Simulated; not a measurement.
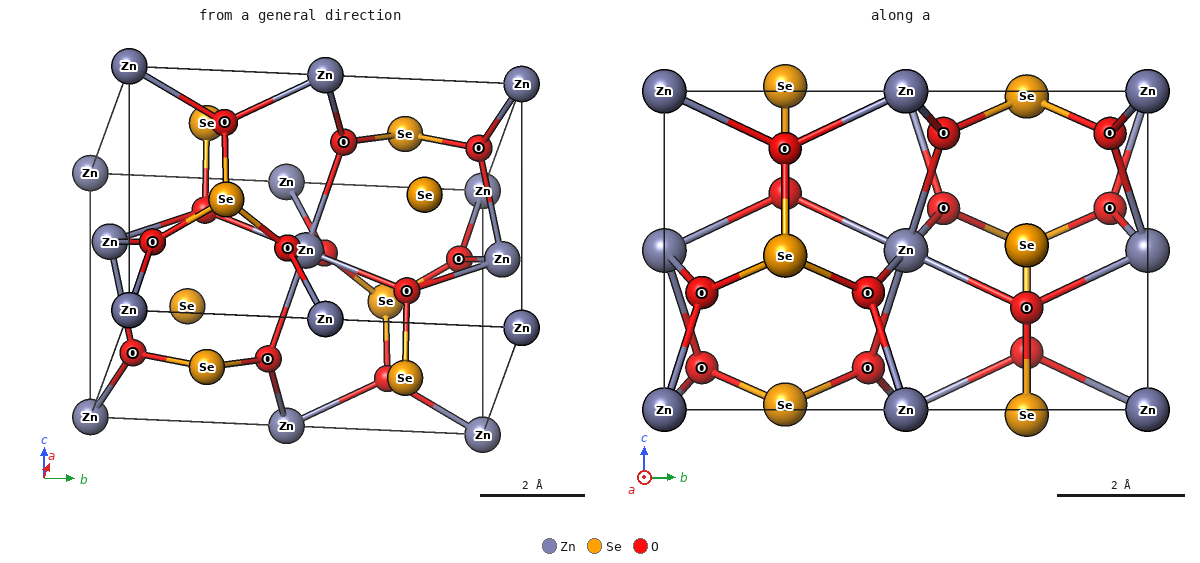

An orthographic ball-and-stick view of the structure, from a general direction and along the a axis. The conventional unit cell is drawn as a box.

The cell measures a = 5.929 Å, b = 7.660 Å, c = 5.046 Å, α = 90.00°, β = 90.00°, γ = 90.00°.

**Which compound is drawn?**

ZnSeO$_{3}$. The cell holds 4 Zn, 4 Se, 12 O, counting shared atoms by their share.

**Which space group does it belong to?**

Pnma (No. 62), with Zn on 4a, Se on 4c, O on 8d and O on 4c.

**What are the neighbours of Zn?**

Six O in a distorted octahedral arrangement at about 2.1 to 2.2 Å.

**What surrounds each Se atom?**

Three O in a trigonal pyramidal arrangement at about 1.7 Å.

**What is the topology of the bonding, in broad terms?**

The bonds build a three-dimensional framework.

Provenance: a structure listed in the Materials Project. Earlier steps of the study may have refined or changed the cell and positions. It was run through an electronic-structure code as a DFT input.

The HSE06 single point behind this (20 atoms in its input) needed 3.1 min (wall time) on one NVIDIA H100 GPU, with 2 threads of AMD EPYC 7R13 (Zen 3). The host was shared, and the program was a development build.
